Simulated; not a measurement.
Input

```
crystal:
  lattice:
    - [-6.3365469572, 0.0, -4.4631407452]
    - [6.3365469572, 0.0, -4.4631407452]
    - [0.0, -6.3365469572, 4.4631407452]
  atoms:
    - { symbol: Al, position: [1.0017215011, 0.7517215011, 0.2450411519] }
    - { symbol: Al, position: [0.2566803493, 0.0066803493, 0.7549588481] }
    - { symbol: Al, position: [0.2476281307, 0.4989109682, 0.2486740035] }
    - { symbol: Al, position: [0.7489109682, -0.0023718693, 0.2486740035] }
    - { symbol: Al, position: [1.0002369647, 0.2489541272, 0.7513259965] }
    - { symbol: Al, position: [0.4989541272, 0.7502369647, 0.7513259965] }
    - { symbol: Al, position: [0.4998186866, 0.2498186866, 0.250724914] }
    - { symbol: Al, position: [0.7490937726, 0.4990937726, 0.749275086] }
    - { symbol: Ga, position: [0.739768219, 0.748015287, 0.5] }
    - { symbol: Ga, position: [-0.0002161373, 0.0009209672, -0.000154844] }
    - { symbol: Ga, position: [-0.001984713, 0.489768219, 0.5] }
    - { symbol: Ga, position: [0.4996427777, 0.0008704415, 0.5] }
    - { symbol: Ga, position: [0.7510758112, 0.2499387067, 0.000154844] }
    - { symbol: Ga, position: [0.2509209672, 0.7497838627, -0.000154844] }
    - { symbol: Ga, position: [0.2508704415, 0.2496427777, 0.5] }
    - { symbol: Ga, position: [0.4999387067, 0.5010758112, 0.000154844] }
    - { symbol: O, position: [0.0184329391, 0.7684329391, 0.5] }
    - { symbol: "N", position: [0.2549140376, 0.0049140376, -0.0018638878] }
    - { symbol: "N", position: [0.2551702045, 0.5063037323, 0.5] }
    - { symbol: "N", position: [0.7563037323, 0.0051702045, 0.5] }
    - { symbol: "N", position: [0.0059701256, 0.2559701256, 0.0] }
    - { symbol: "N", position: [0.5059701256, 0.7559701256, 0.0] }
    - { symbol: "N", position: [0.5062536785, 0.2562536785, 0.5] }
    - { symbol: "N", position: [0.7567779255, 0.5067779255, 0.0018638878] }
    - { symbol: "N", position: [0.9940183255, 0.9940813654, 0.2501679938] }
    - { symbol: "N", position: [0.2438503318, 0.2439133717, 0.7498320062] }
    - { symbol: "N", position: [0.2440813654, 0.7440183255, 0.2501679938] }
    - { symbol: "N", position: [0.7423057966, 0.2418893009, 0.2485534656] }
    - { symbol: "N", position: [0.9937523309, 0.4933358352, 0.7514465344] }
    - { symbol: "N", position: [0.4939133717, 0.9938503318, 0.7498320062] }
    - { symbol: "N", position: [0.4918893009, 0.4923057966, 0.2485534656] }
    - { symbol: "N", position: [0.7433358352, 0.7437523309, 0.7514465344] }
  host:
    lattice:
      - [3.1682734786, 0.0, 0.0]
      - [0.0, 3.1682734786, 0.0]
      - [0.0, 0.0, 4.4631407452]
    atoms:
      - { symbol: Al, position: [0.5, 0.5, 0.5] }
      - { symbol: Ga, position: [0.0, 0.0, 0.0] }
      - { symbol: "N", position: [0.5, 0.0, 0.7382749166] }
      - { symbol: "N", position: [0.0, 0.5, 0.2617250834] }
total_charge: 1
basis:
  ecutwfc: 420
  xc_grid: 2
kpoints:
  mp_grid: { grid: [2, 2, 2], shift: [0.5, 0.5, 0.5] }
hamiltonian:
  xc: pbe
scf:
  occupations: { method: gaussian, width: 0.01 }
output:
  forces: true
  stress: false
  eigenvalues: true
  charged_corrections:
    defect_position: [0.00586254, 0.75586254, 0.5]
    epsilon: [[9.6244, 0.0, 0.0], [0.0, 9.6244, 0.0], [0.0, 0.0, 9.6691]]
  write_density: true
  write_potential: true
  elf: true
  volumetric_format: npy
relax:
  adjacent_minimum: "off"
  f_tol: 0.025
  max_steps: 45
```

Run with:

```sh
dft run input.yaml --threads 4 --pin off --max-ram 6144MiB --backend cpu --events-out ev --progress --plain --runs-dir out
```

The fields are those of the relaxed geometry.

Level of theory: DFT PBE, scalar-relativistic, plane waves, PAW.

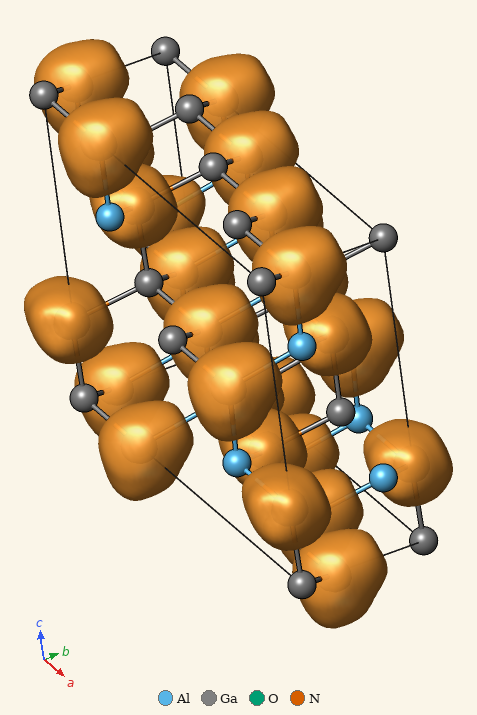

Al$_{8}$Ga$_{8}$N$_{15}$O (cell charge +1, with a compensating background) (cell with a defect). Isosurface of the electron localisation function at 0.65 (orange), seen slightly off an axis. Core shells and regions of very low density are left out. Sticks mark near contacts.

In a PAW calculation such maps are meaningful between the atoms, not at the nuclei.

> Identify the bonds, lone pairs and shells in this picture.

The ELF exceeds this value in 15 regions on N in which the atom's valence shell and bonds are merged and one region on O in which the atom's valence shell and bonds are merged, counted in one cell of 32 atoms. Regions shared between cells count once.

Values along some short contacts:
Al–N (1.89 Å): the ELF peaks at about 0.90 between the atoms, as expected for a polar covalent bond. Al–O (1.93 Å): the ELF peaks at about 0.85 in the valence shell of O, 0.7 Å from its nucleus, and is about 0.80 at the midpoint.

> Does the calculation make it a metal, or give it a gap?

It is gapped, with a Kohn–Sham gap of 3.9 eV at the computed k-points (the band edges may lie off the mesh, which would make the gap smaller).

The PBE relaxation behind this (32 atoms in its input) took 67 s of wall time on 4 threads of Arm Neoverse N1, with a peak memory of 1.1 GiB. The machine was shared, and the program was a development build.
